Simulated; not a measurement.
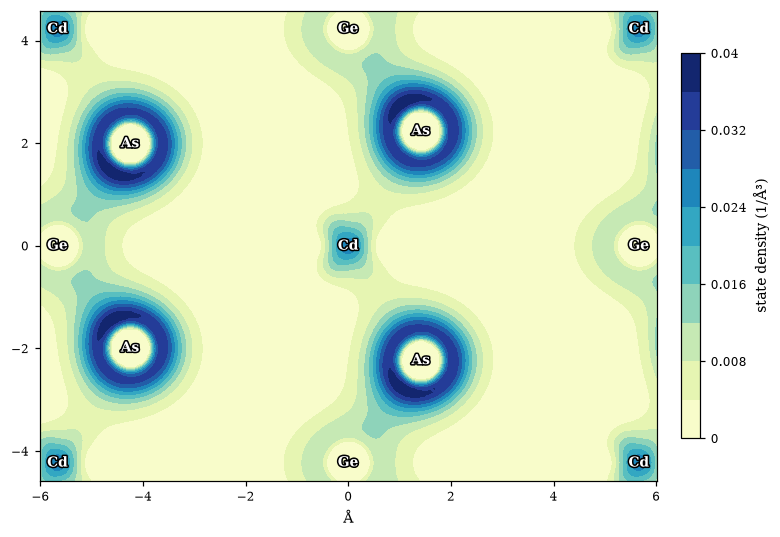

CdGeAs$_{2}$. Density of the Kohn–Sham states from −12.8 to −10.6 eV about the valence-band maximum (a separate group of bands), scaled to one electron a cell: a map on the (11̄0) plane of the conventional cell.

Space group I-42d; the calculation finds a residual pressure of about −3 GPa at this fixed cell. The cell comes from a database of computed structures, not from a measurement.

Theory: DFT LDA, scalar-relativistic, plane waves, PAW.

The plotted fields are those of the smooth pseudo-waves, so they aren't physical inside the PAW spheres.

**Which atoms and orbitals make up these states?**

Löwdin projections on the PAW files' atomic orbitals give As 4s (65 %), Ge 4s (10 %) and Ge 4p (10 %).
- In space (atomic cells sized by Bader volumes) the density divides as As about 75 %, Ge about 15 % and Cd about 10 %.
- The group holds 8 electrons when full, in the cell of the calculation (8 atoms).

Of two timed runs behind this (inputs of 8 atoms), the shorter took 39 s of wall time and the longer 1.8 min, on 2 threads of Arm Neoverse N1. The hosts were shared with other jobs. The program was a development build.
